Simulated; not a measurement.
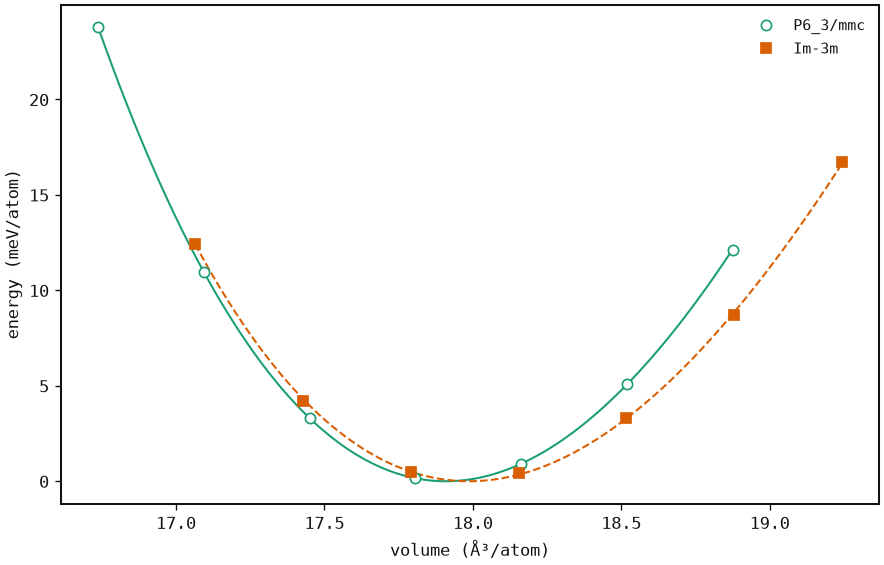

The plot gives the computed energy against volume, with one curve for each structure, for Ag. Each energy curve has its own zero, so the curves don't rank the structures.

Computed with an electronic-structure code: plane-wave DFT, no spin polarisation; energies at scaled volumes of the given cell, shape and fractions fixed, counted from the fit's minimum, third-order Birch-Murnaghan fit. Level: HSE06.

occupations Fermi–Dirac; smearing width 0.05 eV; potentials built-in PAW; wave cutoff 420 eV; density cutoff 1680 eV.

Settings that differ: P6_3/mmc: k mesh 6×6×4; Im-3m: k mesh 6×6×6.

Order the curves by fitted equilibrium volume, smallest first.

Answer. P6_3/mmc 17.909, Im-3m 17.987 Å³/atom.

Order the curves by fitted bulk modulus, smallest first.

Answer. Im-3m 73.0, P6_3/mmc 84.7 GPa.

Keep in mind: coarse k mesh; the atomic fractions, and in a volume scan the shape, are frozen while scaling, which makes layered, chain and framework solids too stiff.

Cost: of two timed runs behind this (HSE06 equation of state), the shorter took 66 s of wall time and the longer 73 s, on 2 threads of AMD EPYC 7R13 (Zen 3). The hosts were shared, so the times are rough. The program was a development build.
